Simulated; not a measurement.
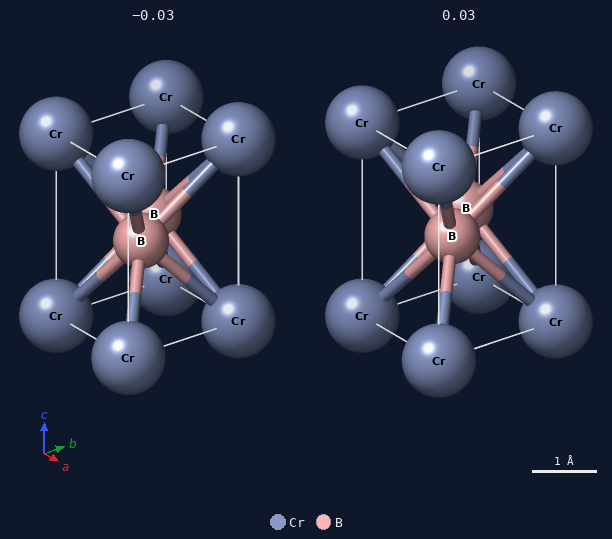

Crystalline CrB2 (set up in P6/mmm), under equal strain along all axes (cell held, atoms fixed by symmetry), with energies (extrapolated to zero smearing) counted from the relaxed crystal, which is the row at zero. The picture shows the first and the last member. Style: ball-and-stick. Shown: the cell of the calculation, slightly off an axis.

Computed with an electronic-structure code: DFT PBE, scalar-relativistic, plane waves, PAW. Set-up: plane-wave cutoff 420 eV; k-point mesh 18 × 18 × 14; occupations gaussian; smearing width 0.1 eV; collinear spin.

```
strain  energy (meV/atom)  a (Å)  c (Å)
 −0.03              55.82  2.870  2.939
 −0.02                  ?      ?      ?
 −0.01               5.36  2.929  2.999
   0.0               0.00  2.959  3.030
  0.01               5.06  2.988  3.060
  0.02              19.22  3.018  3.090
  0.03              41.71  3.047  3.120
```

Question: One row is withheld. What does the calculation give there?

Answer: A parabola through three neighbouring rows (−0.03, −0.01, 0.0) gives, with Lagrange weights, (0.3333)(55.82) + (1.0000)(5.36) + (−0.3333)(0.00) = 23.96 meV/atom. The calculation gives 23.57 meV/atom (a = 2.899 Å, c = 2.969 Å). The estimate is 0.39 meV/atom too high. From the first member to the last: B–Cr 2.215 → 2.352 Å, B–B 1.657 → 1.759 Å.

The whole series:

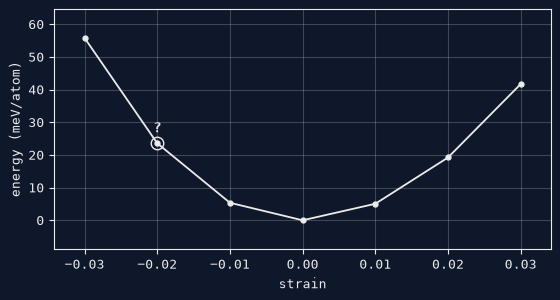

The cells carry a magnetic moment (0.7 to 1.6 μB per cell, summed over the sites, first to last member); only the order that this cell allows was tried.

Timing: 7 of the runs behind this (PBE single point; inputs of 3 atoms) needed 19 to 52 s of wall time each (median 19 s), on one thread (processor not recorded). The program was a development build.
